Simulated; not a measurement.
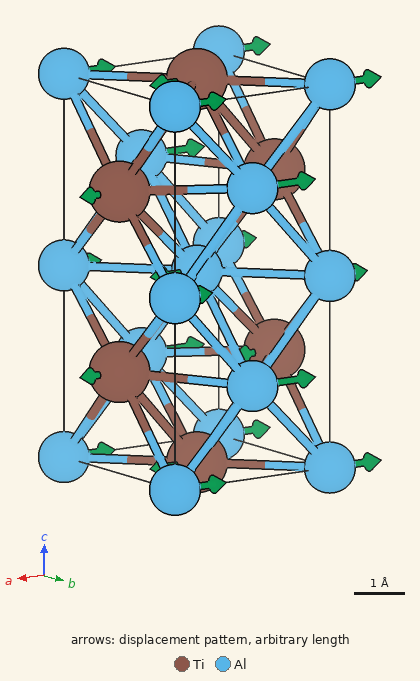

One vibrational mode of crystalline Ti$_{3}$Al$_{5}$ at the zone centre. The green arrows are the displacements of the atoms (eigenvector over the root of the mass), of arbitrary overall length and sign. The picture is a ball-and-stick view of the cell of the calculation, seen from a free direction.

The calculation used an electronic-structure code, DFT LDA, scalar-relativistic, plane waves, PAW. Set-up: plane-wave cutoff 420 eV; k-point mesh 10 × 10 × 6; occupations fermi dirac; smearing width 0.15 eV; no spin polarisation.

The frequencies depend somewhat on the k-mesh and the smearing.

> Describe the mode and give its frequency.

This is the B₃u mode at 285 cm⁻¹, optical level 11 of 21, counted from below, infrared-active by symmetry. The Al (2s) and Al (1a) and Al (1c) sublattices move against the Al (1h) and Ti (1f) and Ti (2r) sublattices, along a; the kinetic energy is shared as Al 72 %, Ti 28 %. In this calculation the crystal has no gap, so free carriers would screen its infrared response.

Time and hardware: the LDA phonon run behind this took 5.3 min on 4 threads of Arm Neoverse V2, with a peak memory of 2.3 GiB. Command: `dft run input.yaml --threads 4 --pin off --max-ram 12288MiB --backend cpu --events-out ev --progress --plain --runs-dir out`. The host was shared, so the time is rough. The program was a development build.
